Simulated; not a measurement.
TiTe2

The calculation's input:

```
crystal:
  lattice:
    - [3.777, 0.0, 0.0]
    - [-1.8885, 3.2709779501, 0.0]
    - [0.0, 0.0, 6.498]
  atoms:
    - { symbol: Ti, position: [0.0, 0.0, 0.0] }
    - { symbol: Te, position: [0.6666666667, 0.3333333333, 0.2628] }
    - { symbol: Te, position: [0.3333333333, 0.6666666667, 0.7372] }
basis:
  ecutwfc: 420
kpoints:
  mp_grid: { grid: [15, 15, 8] }
hamiltonian:
  xc: pbe
  dispersion: d3bj
scf:
  occupations: { method: gaussian, width: 0.1 }
output:
  forces: true
  stress: true
  eigenvalues: true
  write_density: true
  write_potential: true
  elf: true
  volumetric_format: npy
relax:
  adjacent_minimum: "off"
  f_tol: 0.005
  max_steps: 80
  cell: { stress_tol: 0.05 }
```

Command:

```sh
dft run input.yaml --threads 1 --pin off --max-ram 2560MiB --backend cpu --events-out ev --progress --plain --runs-dir out
```

Below, planes, directions and counts refer to the conventional cell (a = 3.70 Å, b = 3.70 Å, c = 6.38 Å, α = 90.00°, β = 90.00°, γ = 120.00°).

The fields are those of the relaxed geometry.

Space group P-3m1; computed without spin polarisation.

These are results of DFT PBE+D3(BJ), scalar-relativistic, plane waves, PAW, not measurements.

In a PAW calculation such maps are meaningful between the atoms, not at the nuclei.

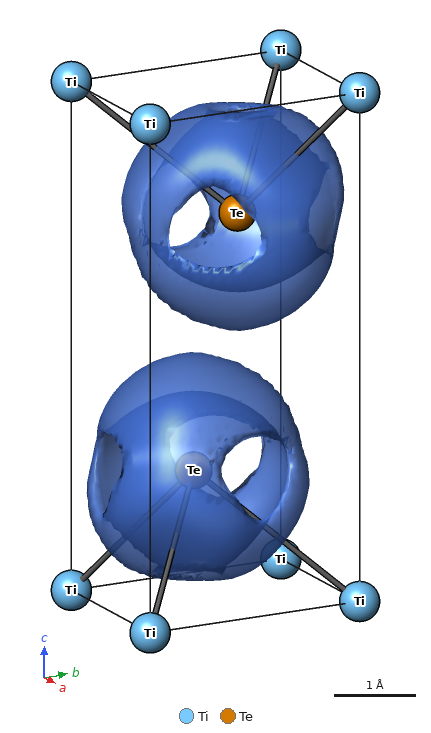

Figure 1. Isosurface of the ELF at 0.6 (blue), seen slightly off an axis. Only the valence region is drawn (cores and ρ < 0.01 e/Å³ removed). Sticks mark near contacts.

Q: What do the ELF domains correspond to?

A: The ELF exceeds this value in two regions wrapped around Te (the valence shell of each), counted in one cell of 3 atoms. Regions shared between cells count once. Profiles from the grid: Ti–Te (2.75 Å): the ELF peaks at about 0.65 in the valence shell of Te, 1.2 Å from its nucleus, and is about 0.60 at the midpoint.

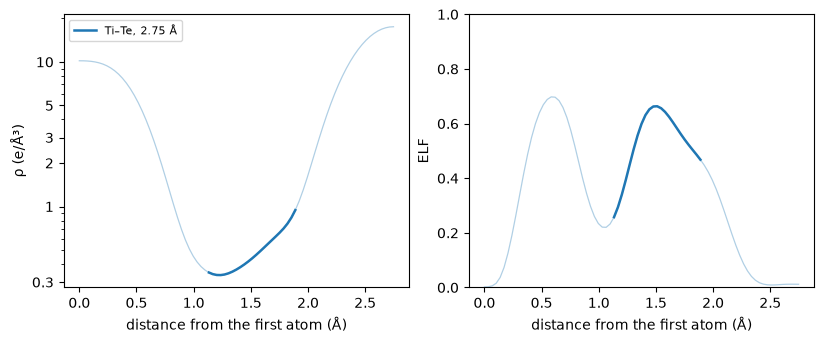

Figure 2. Valence pseudo-density and ELF along straight lines between neighbouring atoms. Thin, pale parts lie inside the atomic spheres.

Q: What can be read from the curves?

A: Ti–Te (2.75 Å): ρ is about 0.37 e/Å³ halfway; the ELF peaks at about 0.65 in the valence shell of Te, 1.2 Å from its nucleus, and is about 0.60 at the midpoint.

Q: Metal or insulator at this level of theory?

A: It has no gap at the Fermi level in this calculation; for some compounds with open d or f shells that is a failure of the functional, or of the magnetic order tried, and not a property.

A run of the PBE+D3(BJ) cell relaxation behind this (3 atoms in its input) took 2.6 min (wall time) on one thread of Arm Neoverse V2. The host was shared with other jobs. The program was a development build.
